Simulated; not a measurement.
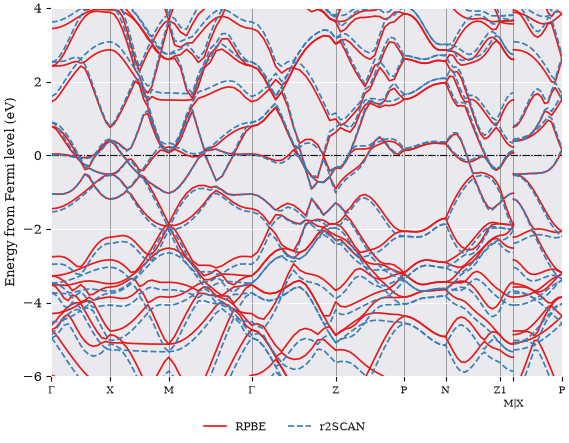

Band structures of W₂B, space group I4/mcm, 6 atoms in the primitive cell (a = 5.568 Å, c = 4.744 Å (tetragonal axes)), by two methods on the same cell. Each is counted from its own Fermi level.

Question: How do the methods compare?

Answer: Both give a metal. Levels within 1 eV of the Fermi level in either run differ by 0.05 eV on average and by 0.16 eV at most (at Z). Filled levels 1 to 5 eV under it lie 0.17 eV deeper on average in r2SCAN than in RPBE.

Settings. RPBE: built-in PAW, no spin polarisation, no spin-orbit coupling, 5×5×5 k mesh, 420 eV cutoff, Fermi-Dirac smearing of 0.05 eV. r2SCAN: built-in PAW, no spin polarisation, no spin-orbit coupling, 5×5×5 k mesh, 500 eV cutoff, Fermi-Dirac smearing of 0.05 eV.

In reduced coordinates of the cell that was run, X is (0, 0, 0.5), M is (−0.5, 0.5, 0.5), Z is (0.431, 0.431, −0.431), P is (0.25, 0.25, 0.25), N is (0, 0.5, 0) and Z1 is (−0.431, 0.569, 0.431). Bands are joined in order of energy. The cell is at 9 GPa in RPBE and 0 GPa in r2SCAN. Spin-orbit coupling is left out, which matters for W. The PAW data sets were made with another functional. The k mesh is thin for a metal, so its Fermi level is uncertain.

Wall times with 6 atoms in the input: RPBE band structure, 12 s; r2SCAN band structure, 25 s. They ran on 2 threads of Arm Neoverse N1. Launch command: `dft run input.yaml --threads 2 --pin off --max-ram 5632MiB --backend cpu --events-out ev --progress --plain --runs-dir out`. This isn't a like-for-like benchmark. The hosts were shared, so the times are rough. The program was a development build.
